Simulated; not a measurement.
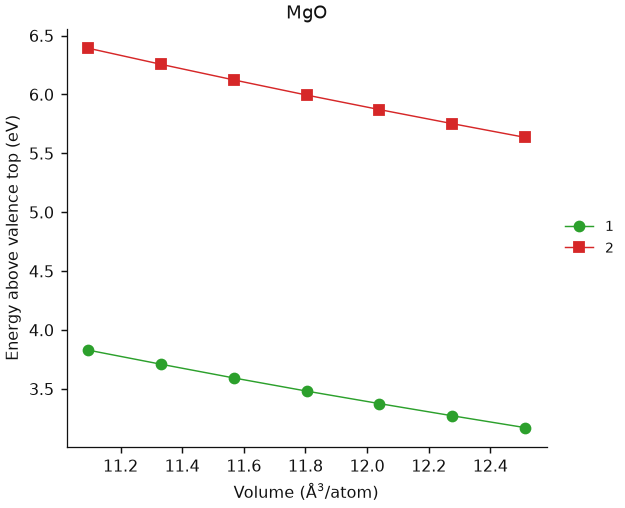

Lowest conduction level at each named k point, counted from the valence-band top at Γ. The curves are numbered.

System: wurtzite MgO, space group P6_3mc (No. 186), 4 atoms in the cell. The cell is scaled at fixed shape and fractional positions. At 11.80 Å³/atom, a = 3.308 Å, c = 4.983 Å (hexagonal axes). PBE, built-in PAW, no spin polarisation, no spin-orbit coupling, 9×9×6 k mesh, 420 eV cutoff, Fermi-Dirac smearing of 0.05 eV.

### Which curve belongs to which k point: A and Γ?

1 is Γ; 2 is A. Γ falls by 0.66 eV and A falls by 0.75 eV.

### Which of these conduction levels is lowest, and does that change?

The lowest is the one at Γ, over the whole range, so among these points the gap stays direct.

LDA, GGA and most meta-GGA functionals understate gaps. The usual form of MgO is rocksalt.

Wall time of the runs with 4 atoms in the input: PBE single point (6 runs), 3.2 to 4.7 s each on 2 threads of Arm Neoverse N1; PBE band structure, 9.9 s on one thread of Intel Xeon at 2.3 GHz. This isn't a like-for-like benchmark. The hosts were shared, and the program was a development build.
